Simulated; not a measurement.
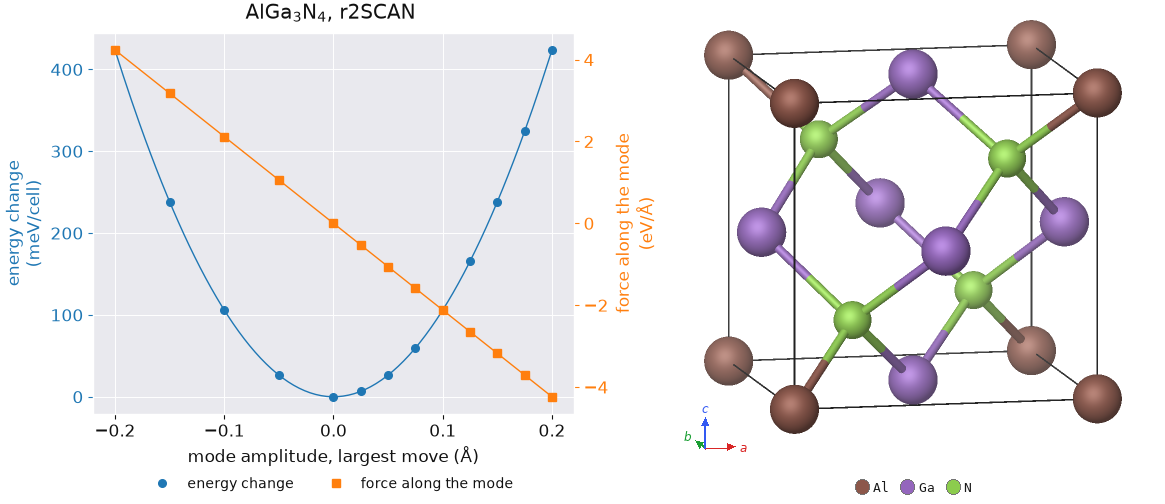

Figure. Energy change and force along the mode against mode amplitude for AlGa₃N₄, space group P-43m (No. 215). The cell is drawn beside the plot.

The points at mode amplitude −0.15, −0.05, 0.1 and 0.2 follow from computed ones by symmetry.

The energy rises on both sides of the starting structure, which is therefore the lowest of these points. The energy change is 423.8 meV/cell at mode amplitude −0.200 Å and 423.8 meV/cell at 0.200 Å; the lowest computed point is at mode amplitude 0.000 Å (0.0 meV/cell), and no other minimum shows. The force along the mode falls from 4.24 eV/Å at mode amplitude −0.200 Å to −4.24 eV/Å at 0.200 Å, and changes sign near 0.000 Å. The harmonic force constant k (E = k x²/2 near the start) is 21.2 eV/Å². The phonon wavenumber is 196 cm⁻¹.

Method: a normal mode of the cell frozen into a crystal at growing amplitude, by plane-wave density functional theory with PAW datasets, free energies less that of the undisturbed cell; scalar-relativistic. Level: r2SCAN, no spin polarisation.

- wave cutoff: 500 eV
- k mesh: 6×6×6
- occupations: Gaussian
- smearing width: 0.05 eV
- k shift: (0, 0, 0) (mesh steps)
- start: relaxed

Starting cell:
```yaml
crystal:
  lattice:
    - [4.46534, 0.00000, 0.00000]
    - [0.00000, 4.46534, 0.00000]
    - [0.00000, 0.00000, 4.46534]
  atoms:
    - { symbol: Al, position: [0.00000, 0.00000, 0.00000] }
    - { symbol: Ga, position: [0.50000, 0.50000, 0.00000] }
    - { symbol: Ga, position: [0.50000, 0.00000, 0.50000] }
    - { symbol: Ga, position: [0.00000, 0.50000, 0.50000] }
    - { symbol: N, position: [0.75535, 0.75535, 0.24465] }
    - { symbol: N, position: [0.75535, 0.24465, 0.75535] }
    - { symbol: N, position: [0.24465, 0.75535, 0.75535] }
    - { symbol: N, position: [0.24465, 0.24465, 0.24465] }
```

Displacement pattern for amplitude 1 (x, y, z for each atom, in the order of the cell):
```tsv
atom	x	y	z
Al1	0.00	0.00	0.00
Ga2	-0.71	0.00	0.00
Ga3	0.71	0.00	0.71
Ga4	0.00	0.00	-0.71
N5	-0.21	0.00	-0.21
N6	0.21	0.42	0.21
N7	-0.21	0.00	-0.21
N8	0.21	-0.42	0.21
```

Timing: 9 of the runs behind this (r2SCAN single point; inputs of 8 atoms) took 9 to 22 s of wall time each (median 17 s), on 2 threads of Arm Neoverse V2 or Intel Xeon Platinum 8375C (Ice Lake). Launch command: `dft run input.yaml --threads 2 --pin off --max-ram 5120MiB --backend cpu --events-out ev --progress --plain --runs-dir out`. The hosts were shared, and the program was a development build.
